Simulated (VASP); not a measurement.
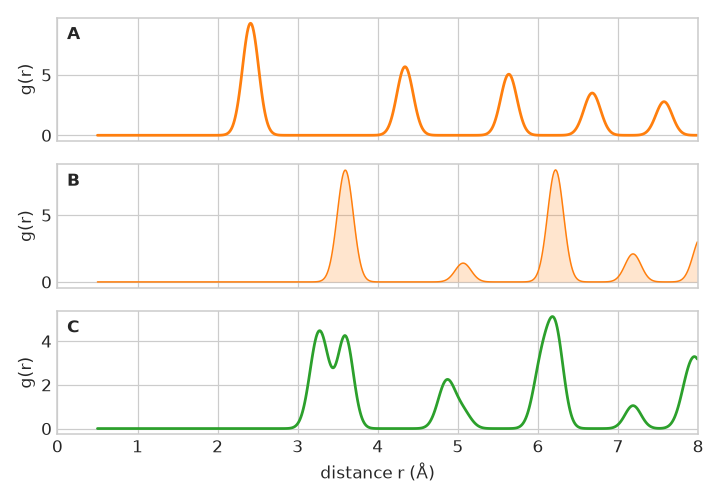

Element-resolved g(r), computed from the atomic positions of PtS₂, each distance broadened by a Gaussian of σ = 0.10 Å. It is based on coordinates from a relaxation with VASP Kohn-Sham DFT of a periodic cell, optB88-vdW, VASP PAW PBE potentials, recommended (VASP 6.6.1).

```cif
data_structure
_symmetry_space_group_name_H-M 'P-3m1'
_symmetry_Int_Tables_number 164
_cell_length_a 3.5968
_cell_length_b 3.5968
_cell_length_c 5.0747
_cell_angle_alpha 90.000
_cell_angle_beta 90.000
_cell_angle_gamma 120.000
_cell_volume 56.85
loop_
_atom_site_label
_atom_site_type_symbol
_atom_site_symmetry_multiplicity
_atom_site_Wyckoff_symbol
_atom_site_fract_x
_atom_site_fract_y
_atom_site_fract_z
_atom_site_occupancy
Pt1 Pt 1 a 0.00000 0.00000 0.00000 1
S1 S 2 d 0.66667 0.33333 0.75645 1
```

Question: The panels are unlabelled. Name the pair for each.

Answer: panel A is Pt–S (first distance 2.42 Å); panel B is Pt–Pt (first distance 3.60 Å); panel C is S–S (first distance 3.23 Å).

Question: Give the first two coordination shells of each pair (distances closer than 0.12 Å counted as one shell; neighbours averaged over all atoms of the first element).

Answer:
```json
{"pair": "Pt–S", "first shell (Å)": "2.42", "neighbours in it": "6 S per Pt", "second shell (Å)": "4.33–4.36", "neighbours in the second": "12"}
{"pair": "Pt–Pt", "first shell (Å)": "3.60", "neighbours in it": "6 Pt per Pt", "second shell (Å)": "5.07", "neighbours in the second": "2"}
{"pair": "S–S", "first shell (Å)": "3.23–3.33", "neighbours in it": "6 S per S", "second shell (Å)": "3.60", "neighbours in the second": "6"}
```

Cost: the optB88-vdW cell relaxation behind this (3 atoms in its input) took 12 min of wall time on one MPI rank of Intel Xeon Platinum 8488C (Sapphire Rapids). Launch command: `mpirun -np 1 vasp_std > vasp.out`. The host was shared with other jobs, which can slow a run.
